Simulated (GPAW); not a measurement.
System: SiMo₃, space group Pm-3n (No. 223).

Structure:
```yaml
crystal:
  lattice:
    - [4.88900, 0.00000, 0.00000]
    - [0.00000, 4.88900, 0.00000]
    - [0.00000, 0.00000, 4.88900]
  atoms:
    - { symbol: Mo, position: [0.00000, 0.50000, 0.25000] }
    - { symbol: Mo, position: [0.00000, 0.50000, 0.75000] }
    - { symbol: Mo, position: [0.50000, 0.25000, 0.00000] }
    - { symbol: Mo, position: [0.75000, 0.00000, 0.50000] }
    - { symbol: Mo, position: [0.50000, 0.75000, 0.00000] }
    - { symbol: Mo, position: [0.25000, 0.00000, 0.50000] }
    - { symbol: Si, position: [0.50000, 0.50000, 0.50000] }
    - { symbol: Si, position: [0.00000, 0.00000, 0.00000] }
```

Computed with GPAW 26.7.0: PAW DFT in plane waves, on a grid or in atomic orbitals, no spin polarisation; energies at scaled volumes of the given cell, shape and fractions fixed, counted from the fit's minimum, third-order Birch-Murnaghan fit. Level: LDA.

- k mesh: 5×5×5
- occupations: Fermi–Dirac
- smearing width: 0.05 eV
- potentials: GPAW PAW data sets (gpaw data 1.2.1)
- wave cutoff: 600 eV
- program settings: basis pw

What does the calculation give for the energy and pressure against volume? The volume takes the values 13.73, 14.02, 14.32, 14.61, 14.90, 15.19, 15.48 Å³/atom.

A third-order Birch–Murnaghan fit gives V0 = 14.04 Å³/atom, B0 = 278 GPa and B′ = 4.4. The energy is 6 meV/atom at volume 13.73 Å³/atom and 107 meV/atom at 15.48 Å³/atom; the lowest computed point is at volume 14.02 Å³/atom (0 meV/atom), in a single well. The pressure falls from 6.47 GPa at volume 13.73 Å³/atom to −21.96 GPa at 15.48 Å³/atom, and changes sign near 14.04 Å³/atom.

| volume (Å³/atom) | energy (meV/atom) | pressure (GPa) |
| --- | --- | --- |
| 13.73 | 6 | 6.47 |
| 14.02 | 0 | 0.32 |
| 14.32 | 4 | −5.18 |
| 14.61 | 18 | −10.11 |
| 14.90 | 41 | −14.51 |
| 15.19 | 71 | −18.44 |
| 15.48 | 107 | −21.96 |

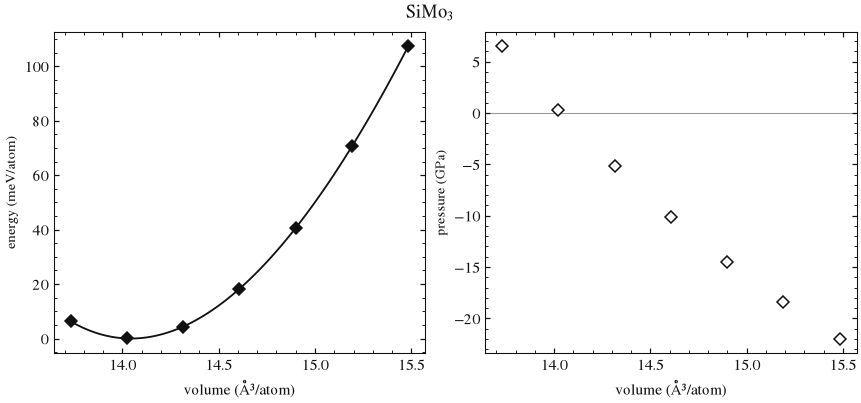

Run time: the LDA equation of state behind this (8 atoms in its input) needed 8 min of wall time on one thread of Arm Neoverse V2. The host was shared, so the time is rough.
